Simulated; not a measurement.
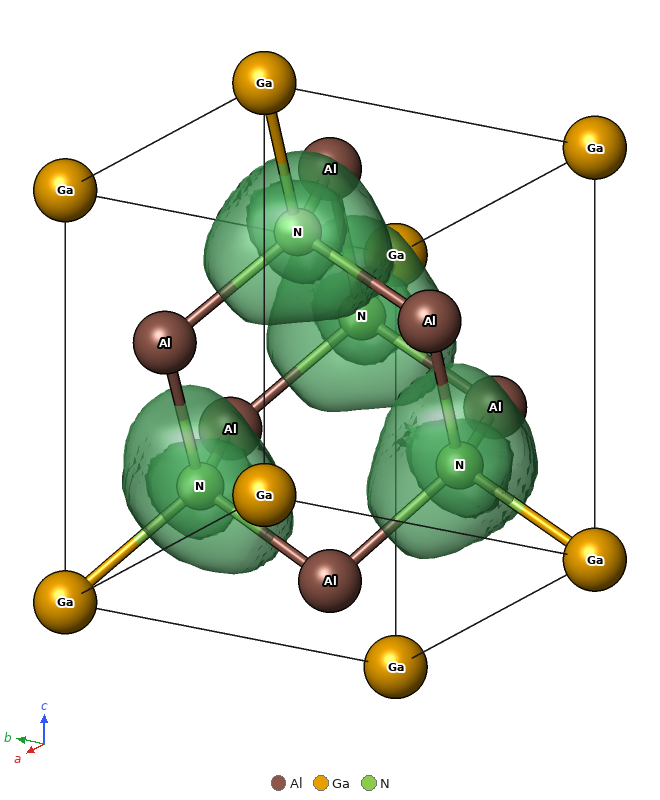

*Al₃GaN₄. Isosurface of the ELF at 0.75 (green), seen at an oblique angle. Only the valence region is drawn (cores and ρ < 0.01 e/Å³ removed). Sticks mark near contacts.*

Space group P-42m; a cell that goes back to a database of computed crystals (as listed there, or changed since), not necessarily the ambient phase; computed pressure about 47 GPa in this cell.

Computed with an electronic-structure code, DFT PBEsol, scalar-relativistic, plane waves, PAW.

Input

```
crystal:
  lattice:
    - [3.993494, 0.0, 0.0]
    - [0.0, 3.993494, 0.0]
    - [0.0, 0.0, 4.5086547261]
  atoms:
    - { symbol: Al, position: [0.5, 0.5, 0.0] }
    - { symbol: Al, position: [0.5, 0.0, 0.5] }
    - { symbol: Al, position: [0.0, 0.5, 0.5] }
    - { symbol: Ga, position: [0.0, 0.0, 0.0] }
    - { symbol: "N", position: [0.7447140287, 0.7447140287, 0.2552859713] }
    - { symbol: "N", position: [0.7447140287, 0.2552859713, 0.7447140287] }
    - { symbol: "N", position: [0.2552859713, 0.7447140287, 0.7447140287] }
    - { symbol: "N", position: [0.2552859713, 0.2552859713, 0.2552859713] }
basis:
  ecutwfc: 520.0
kpoints:
  mp_grid: { grid: [6, 6, 6] }
hamiltonian:
  xc: pbesol
scf:
  occupations: { method: gaussian, width: 0.05 }
output:
  forces: true
  stress: true
  eigenvalues: true
  write_density: true
  write_potential: true
  elf: true
  volumetric_format: npy
```

Command:

```sh
dft run input.yaml --threads 2 --pin off --max-ram 4096MiB --backend cpu --events-out ev --progress --plain --runs-dir out
```

Below, planes, directions and counts refer to the conventional cell (a = 3.99 Å, b = 3.99 Å, c = 4.51 Å, α = 90.00°, β = 90.00°, γ = 90.00°).

What do the ELF domains correspond to?

Answer. The ELF exceeds this value in four regions on N in which the atom's valence shell and bonds are merged, counted in one cell of 8 atoms. Regions shared between cells count once. Profiles from the grid: Al–N (1.79 Å): the ELF peaks at about 0.90 between the atoms: a polar covalent bond. Ga–N (1.84 Å): the ELF peaks at about 0.80 in the valence shell of N, 0.6 Å from its nucleus, and is about 0.45 at the midpoint.

Metal or insulator at this level of theory?

Answer. It is gapped, with a Kohn–Sham gap of 2.9 eV on the k-point mesh (the band edges may lie off the mesh, which would make the gap smaller).

The PBEsol single point behind this (8 atoms in its input) took 13 s of wall time on 2 threads of Arm Neoverse N1, with a peak memory of 0.38 GiB. The host was shared with other jobs. The program was a development build.
